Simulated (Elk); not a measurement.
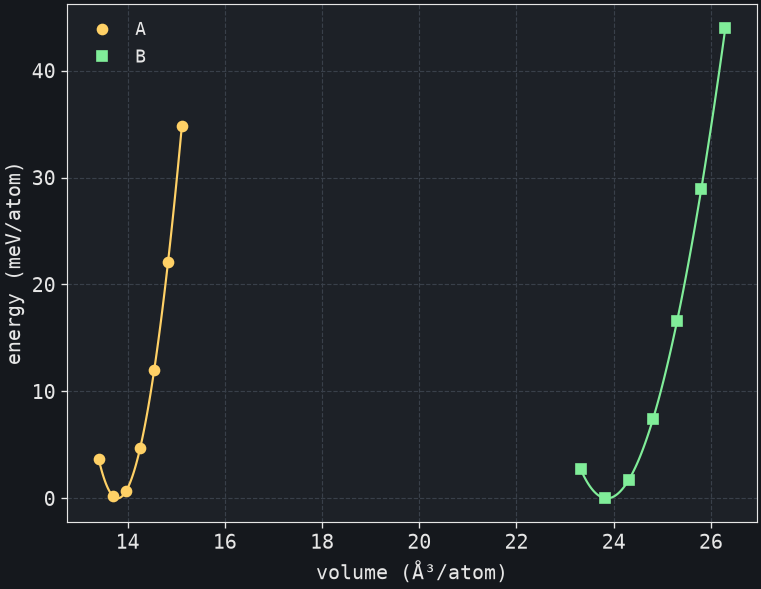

The figure compares two calculations of the energy against volume, each curve from its own zero. The first is for BeS, space group F-43m (No. 216).

The cell holds 2 atoms.

How it was computed, with Elk 11.2.3 (patched build): all-electron LAPW DFT, no spin polarisation; energies at scaled volumes of the given cell, shape and fractions fixed, counted from the fit's minimum, third-order Birch-Murnaghan fit. Level: LDA.

- k mesh: 9×9×9
- occupations: Fermi–Dirac
- smearing width: 0.05 eV
- potentials: APW+lo converged
- program settings: rgkmax 10

In the second, Be is replaced by Cd on all its sites, which gives CdS in the same structure.

Q: Which of A and B is the second calculation, and what did the change do?

A: B. The equilibrium volume rises from 13.79 to 23.86 Å³/atom (+73 %) and the bulk modulus falls from 102 to 68 GPa (−33 %).

V0 and the bulk modulus come from third-order Birch–Murnaghan fits.

Timing: of two timed runs behind this (LDA equation of state; inputs of 2 atoms), the shorter took 5.6 min of wall time and the longer 14 min, on 2 to 4 threads of Intel Xeon 6975P-C (Granite Rapids) or Intel Xeon Platinum 8488C (Sapphire Rapids). The hosts were shared with other jobs.
